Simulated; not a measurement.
# Run report: WS2, geometry relaxation (part 2 of 2)

The same run, continued: WS2 (P-3m1, 6 atoms in the cell); DFT PBEsol, scalar-relativistic, plane waves, PAW, no spin polarisation; cutoff 420 eV, 12×12×2 k-mesh, Gaussian smearing of 0.02 eV. The structure derives from a Materials Project entry.

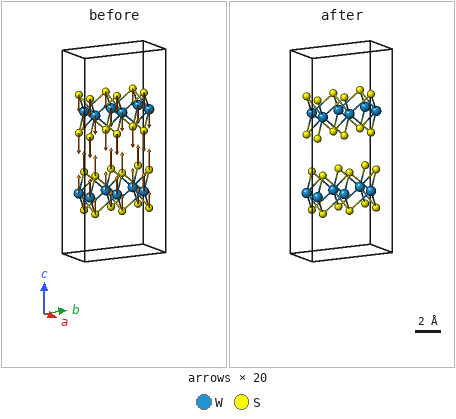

Fig. 1: Before (left) and after (right) the relaxation, at one scale (ball-and-stick view of the 2 × 3 repeat of the cell, with the vacuum cut short, seen slightly off an axis). The orange arrows give the displacements (without the part carried along by the change of the cell), magnified 20 times. Over 4 geometry steps the energy falls by 5.2 meV per atom. The largest force component goes from 0.11 to 0.0015 eV/Å. The line search rejected the trial step at point 1 (counted from 0) and went back. The largest moves relative to the cell, 0.087 Å, are those of S4 and S5. Largest moves by element: S 0.087 Å, W 0.079 Å. In the plane the drawn cell goes a 6.366 → 6.292 Å (−1.2 %), b 9.550 → 9.438 Å (−1.2 %). Among the contacts that change: W1–S4 2.410 → 2.399 Å. The space group stays P-3m1 (No. 164). A last SCF at the same geometry on a re-selected plane-wave basis shifts the energy by +0.1 meV per atom. (Atoms are counted from 1 in the order of the input.)

```
basis re-selected at this cell: Δ(F+E_penalty+E_count) = +4.532e-4 eV, ΔP = -0.000 GPa vs the last step (what re-selecting the basis moved, of the pressure what is left beyond the Pulay correction that the steps carried, after the strain that the cell walked since its last selection, with what the two solves' SCF thresholds leave and, on support functions, any second-order correction that the steps lacked; it is no measure of the basis error at this ecutwfc). This SCF's stress stands 6.32e-3 GPa from its target on what of the cell is left free (relax.cell.stress_tol is 5.00e-2 GPa) and its largest allowed force component is 1.46e-3 eV/Å (relax.f_tol is 5.00e-3 eV/Å): within both
WARN: The output density's exchange-correlation potential varies sharply where the density is thin. Do not read a vacuum level from v_tot or v_xc, or from such a field of the output density. On a cell that repeats whose density bears no net charge and no dipole along the vacuum's axis use v_es (v_loc + v_h of the components); under efield.dipole_correction with no amplitude use v_es + v_field, which holds any external_charges[].barrier, or the levels of the report's work_function block, which leave it out; under a non-zero efield.amplitude the vacuum is tilted and has no level; on a cell that repeats and bears such a dipole with no correction it is tilted too, and efield.dipole_correction with no amplitude gives each side of its ramp a level where efield: is served; in a cell that repeats whose density bears a net charge (total_charge, or a fill off its count) it is curved and has none; of a slab under crystal.periodic whose density bears no net charge use v_es, which has a level on each side, short of where the two are joined; of another it falls or rises all the way out and has none; of a slab beside external_charges read slab_vacuum_level instead, which it has where they leave it neutral. The grid or the basis barely resolves most such structure, and the values can differ between equally converged runs; as a rule a tighter scf.convergence.dr2_threshold does not remove it. Where the density itself ripples (under the LDA too) a higher basis.ecutwfc lessens it. The files hold the spikes' plane waves up to the density's cutoff. Files: v_tot_of_output_density and the like, and their columns of v_z.tsv (output.write_potential); v_xc_of_output_density and the like, and their columns of v_comp_z.tsv (output.write_potential_components). Measured: with its Gaussian average of σ = 0.25 Å subtracted twice, the exchange-correlation potential is over 0.1 eV at 1 of the grid points where the equally averaged density (valence and model cores) is under 1e-3 e/Å³, and 0.156 eV at the most among them, at an averaged density of 8.2e-9 e/Å³. The input density's (outcome.potential() and, of a run that writes arrays, v_tot and v_xc) is over 0.1 eV, so measured, at 3 points of its own thin density, 0.268 eV at the most. See output.write_potential in the manual, Limitations
SCF converged after 8 iterations
Free energy (F): -24058.134807 eV
Harris-Foulkes:  -24058.134807 eV  (|F-HF|=2.18e-11)
Internal energy: -24058.134807 eV  (E = F + TS)
E sigma→0 (E₀):  -24058.134807 eV
Fermi energy:    4.122023 eV
--- Per-component energies (eV) ---
  E_band       = -788.762599
  E_kinetic    = 1333.934760
  E_local      = -31890.327114  (includes V_loc(G=0)·N_el)
  E_nonlocal   = 120.630430
  E_hartree    = 15375.901967
  E_xc         = -917.421871
  E_vxc        = -829.960152  (∫ρ·V_xc dr)
  E_paw        = -19209.064412  (= ΣΔE_a)
  E_vpaw       = -274.844015  (= ΣTr[D̂ρ^β])
  E_aug_tail   = -0.000131  (compensation charges beyond the density's cutoff)
  E_ewald      = 11127.520182
  E_core_change = 0.691382  (= ΣΔE_core)
  E_smearing   = -0.000000  (= −TS)
  E_closure    = 0.000000  (closes the sum)
  Σ components = -24058.134807   (vs F -24058.134807, Δ=0.00e0)
--- Forces (eV/Å), atoms counted from 1 ---
  atom   1  W      0.00000000    -0.00000000     0.00042271
  atom   2  W     -0.00000000     0.00000000    -0.00042271
  atom   3  S     -0.00000000     0.00000000     0.00145581
  atom   4  S      0.00000000    -0.00000000     0.00097688
  atom   5  S     -0.00000000     0.00000000    -0.00097688
  atom   6  S      0.00000000     0.00000000    -0.00145581
  max |Σ_I F_I| component: 4.63e-18 eV/Å
--- Stress (GPa, compression-positive) ---
       -0.000448       0.000000       0.000000
        0.000000      -0.000448       0.000000
        0.000000       0.000000      -0.006323
  P = ⅓ Tr σ = -0.0024 GPa (-0.024 kbar)
--- Band table (eV; the first three rows and the last of 38) ---
  k-point 0: bands = ["-70.7760", "-70.7760", "-35.0905", "-35.0905", "-34.8929", "-34.8929", "-34.8929", "-34.8929", "-11.8748", "-11.7946", "-10.2143", "-10.0586", "-3.6624", "-3.2464", "0.2102", "0.2102", "0.2144", "0.2144", "0.4008", "1.3445", "1.4886", "1.4886", "1.5052", "1.5052", "2.7465", "3.3598", "6.0480", "6.0480", "6.0538", "6.0538", "6.1988", "6.1988"]
  k-point 1: bands = ["-70.7760", "-70.7760", "-35.0905", "-35.0905", "-34.8929", "-34.8929", "-34.8929", "-34.8929", "-11.8748", "-11.7946", "-10.2143", "-10.0586", "-3.6624", "-3.2464", "0.2102", "0.2102", "0.2144", "0.2144", "0.4008", "1.3446", "1.4886", "1.4886", "1.5053", "1.5053", "2.7465", "3.3598", "6.0481", "6.0481", "6.0538", "6.0538", "6.1988", "6.1988"]
  k-point 2: bands = ["-70.7747", "-70.7747", "-35.0858", "-35.0857", "-34.9191", "-34.9191", "-34.8989", "-34.8989", "-11.7538", "-11.6736", "-10.1672", "-10.0164", "-3.5202", "-3.1041", "-0.0997", "-0.0923", "0.1466", "0.3286", "0.3348", "0.7564", "1.2983", "1.3167", "1.5682", "1.8453", "2.7278", "3.2334", "5.9076", "5.9382", "5.9431", "6.0062", "6.0772", "6.1512"]
  k-point 37: bands = ["-70.7534", "-70.7534", "-35.1775", "-35.1775", "-35.1396", "-35.1396", "-35.0100", "-35.0100", "-9.2223", "-9.2223", "-9.1586", "-9.1586", "-2.8942", "-2.8367", "-2.4198", "-2.4198", "-1.5830", "-1.4939", "-0.8722", "-0.8722", "-0.2453", "-0.2453", "0.6765", "0.6765", "3.0186", "3.1015", "5.0031", "5.0031", "6.0834", "6.5968", "7.1823", "7.1823"]
--- Relaxed structure (5 steps of the walk, 4 accepted, 1 SCFs on fresh bases) ---
  F+E_penalty+E_count = -24058.13480691 eV   max|allowed force component| = 1.456e-3 eV/Å   (the final SCF, on the basis selected at the relaxed cell)
  cell:  # Å, volume = 201.9892 Å³
    - [3.1458813736596563, -2.2084394873563733e-33, -3.77119023728182e-18]
    - [-1.5729406868298281, 2.724413186881548, 1.8855951186409122e-18]
    - [-2.8040703965868254e-17, 3.232857385278806e-32, 23.567457421025026]
  atoms:
    - { symbol: W, position: [0.3333333333333333, 0.6666666666666666, 0.6345758815039158] }
    - { symbol: W, position: [0.6666666666666666, 0.3333333333333333, 0.36542411849608425] }
    - { symbol: S, position: [0.3333333333333333, 0.6666666666666666, 0.2989469593149792] }
    - { symbol: S, position: [0.6666666666666666, 0.3333333333333333, 0.5680493707210763] }
    - { symbol: S, position: [0.3333333333333333, 0.6666666666666666, 0.43195062927892386] }
    - { symbol: S, position: [0.6666666666666666, 0.3333333333333333, 0.701053040685021] }
```

Trajectory as extended XYZ (Å, eV, eV/Å), 6 frames, from step=1 to step=6
```
6
Lattice="3.1832 0.0000 0.0000 -1.5916 2.7567 0.0000 0.0000 0.0000 23.6688" Properties=species:S:1:pos:R:3:forces:R:3 step=1 energy=-24058.10435 pressure_GPa=-1.51
W     0.0000    1.8378   15.0845    0.0000   0.0000   0.0067
W     1.5916    0.9189    8.5842    0.0000   0.0000  -0.0067
S     0.0000    1.8378    7.0253    0.0000   0.0000   0.1147
S     1.5916    0.9189   13.5253    0.0000   0.0000   0.0888
S     0.0000    1.8378   10.1434    0.0000   0.0000  -0.0888
S     1.5916    0.9189   16.6435    0.0000   0.0000  -0.1147
6
Lattice="3.0983 0.0000 0.0000 -1.5491 2.6832 0.0000 0.0000 0.0000 23.6018" Properties=species:S:1:pos:R:3:forces:R:3 step=2 energy=-24058.08392 pressure_GPa=1.05 accepted=F
W     0.0000    1.7888   14.9783    0.0000   0.0000   0.0041
W     1.5491    0.8944    8.6235    0.0000   0.0000  -0.0041
S     0.0000    1.7888    7.0286    0.0000   0.0000   0.2162
S     1.5491    0.8944   13.3820    0.0000   0.0000   0.2191
S     0.0000    1.7888   10.2198    0.0000   0.0000  -0.2191
S     1.5491    0.8944   16.5732    0.0000   0.0000  -0.2162
6
Lattice="3.1480 0.0000 0.0000 -1.5740 2.7262 0.0000 0.0000 0.0000 23.6046" Properties=species:S:1:pos:R:3:forces:R:3 step=3 energy=-24058.13455 pressure_GPa=-0.23
W     0.0000    1.8175   15.0064    0.0000   0.0000   0.0005
W     1.5740    0.9087    8.5982    0.0000   0.0000  -0.0005
S     0.0000    1.8175    7.0296    0.0000   0.0000   0.0547
S     1.5740    0.9087   13.4369    0.0000   0.0000   0.0452
S     0.0000    1.8175   10.1677    0.0000   0.0000  -0.0452
S     1.5740    0.9087   16.5750    0.0000   0.0000  -0.0547
6
Lattice="3.1454 0.0000 0.0000 -1.5727 2.7240 0.0000 0.0000 0.0000 23.5673" Properties=species:S:1:pos:R:3:forces:R:3 step=4 energy=-24058.13525 pressure_GPa=-0.02
W     0.0000    1.8160   14.9552    0.0000   0.0000   0.0015
W     1.5727    0.9080    8.6121    0.0000   0.0000  -0.0015
S     0.0000    1.8160    7.0447    0.0000   0.0000   0.0120
S     1.5727    0.9080   13.3867    0.0000   0.0000   0.0107
S     0.0000    1.8160   10.1806    0.0000   0.0000  -0.0107
S     1.5727    0.9080   16.5225    0.0000   0.0000  -0.0120
6
Lattice="3.1459 0.0000 0.0000 -1.5729 2.7244 0.0000 0.0000 0.0000 23.5675" Properties=species:S:1:pos:R:3:forces:R:3 step=5 energy=-24058.13526 pressure_GPa=-0.00
W     0.0000    1.8163   14.9553    0.0000   0.0000   0.0004
W     1.5729    0.9081    8.6121    0.0000   0.0000  -0.0004
S     0.0000    1.8163    7.0454    0.0000   0.0000   0.0016
S     1.5729    0.9081   13.3875    0.0000   0.0000   0.0011
S     0.0000    1.8163   10.1800    0.0000   0.0000  -0.0011
S     1.5729    0.9081   16.5220    0.0000   0.0000  -0.0016
6
Lattice="3.1459 0.0000 0.0000 -1.5729 2.7244 0.0000 0.0000 0.0000 23.5675" Properties=species:S:1:pos:R:3:forces:R:3 step=6 energy=-24058.13481 pressure_GPa=-0.00
W     0.0000    1.8163   14.9553    0.0000   0.0000   0.0004
W     1.5729    0.9081    8.6121    0.0000   0.0000  -0.0004
S     0.0000    1.8163    7.0454    0.0000   0.0000   0.0015
S     1.5729    0.9081   13.3875    0.0000   0.0000   0.0010
S     0.0000    1.8163   10.1800    0.0000   0.0000  -0.0010
S     1.5729    0.9081   16.5220    0.0000   0.0000  -0.0015
```

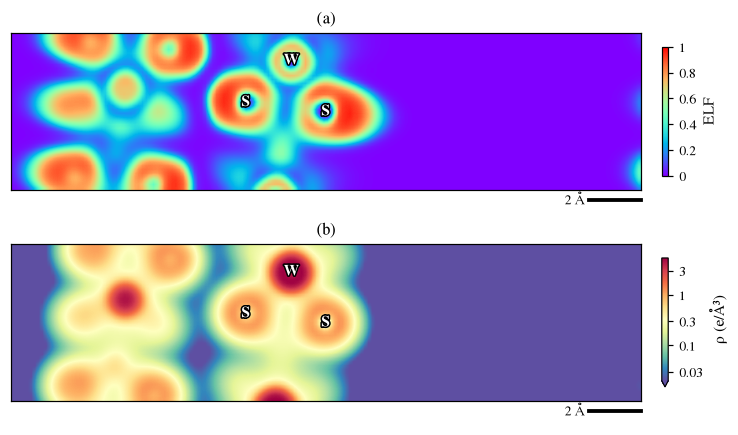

Fig. 2: (a) ELF; (b) valence pseudo-density on the (111) plane of the conventional cell. The section cuts through W and S sites. W–S (2.40 Å): the density is about 0.64 e/Å³ at the midpoint; the ELF is about 0.50 at the midpoint. The density dies away to nearly zero in the voids. The ELF has a maximum of about 0.55 in the space between the atoms. The strong features right at W lie inside the PAW spheres (semicore, d or f shells) and say nothing about bonding. The fields are those of the smooth PAW valence density.

The run was set up as follows.

Input file
```yaml
crystal:
  lattice:
    - [3.1832085602, 0.0, 0.0]
    - [-1.5916042801, 2.7567394786, 0.0]
    - [0.0, 0.0, 23.66876325]
  atoms:
    - { symbol: W, position: [0.33333333, 0.66666667, 0.63731754] }
    - { symbol: W, position: [0.66666667, 0.33333333, 0.36268246] }
    - { symbol: S, position: [0.33333333, 0.66666667, 0.29681611] }
    - { symbol: S, position: [0.66666667, 0.33333333, 0.57144183] }
    - { symbol: S, position: [0.33333333, 0.66666667, 0.42855817] }
    - { symbol: S, position: [0.66666667, 0.33333333, 0.70318389] }
basis:
  ecutwfc: 420
kpoints:
  mp_grid: { grid: [12, 12, 2] }
hamiltonian:
  xc: pbesol
scf:
  occupations: { method: gaussian, width: 0.02 }
output:
  forces: true
  stress: true
  eigenvalues: true
  write_density: true
  write_potential: true
  elf: true
  volumetric_format: npy
relax:
  adjacent_minimum: "off"
  f_tol: 0.005
  max_steps: 80
  cell: { stress_tol: 0.05 }
```

Run as:
```bash
dft run input.yaml --threads 2 --pin off --max-ram 5120MiB --backend cpu --events-out ev --progress --plain --runs-dir out
```

Results in brief

| quantity | value |
| --- | --- |
| outcome | converged |
| space group (tolerance 0.01 Å) | P-3m1 (164) |
| electrons treated | 52 |
| free energy | −24058.1348 eV |
| Fermi energy | 4.122 eV |
| gap on the k-point mesh | 1.52 eV |
| pressure | 0.00 GPa |
| final volume | 201.99 Å³ |
| largest force (length of the vector) at the end | 0.001 eV/Å |
| final cell | a = 3.146 Å, b = 3.146 Å, c = 23.567 Å, α = 90.00°, β = 90.00°, γ = 120.00° |
| hardware | 2 threads of AMD EPYC (Zen 3), 32 GiB of memory available, shared host |
| wall time | 58 s (CPU time 1.9 min) |
| peak memory | 0.63 GiB |

Remarks

The program warns: the exchange-correlation potential is rough where the density is thin. Spin–orbit coupling is left out, which matters for W.
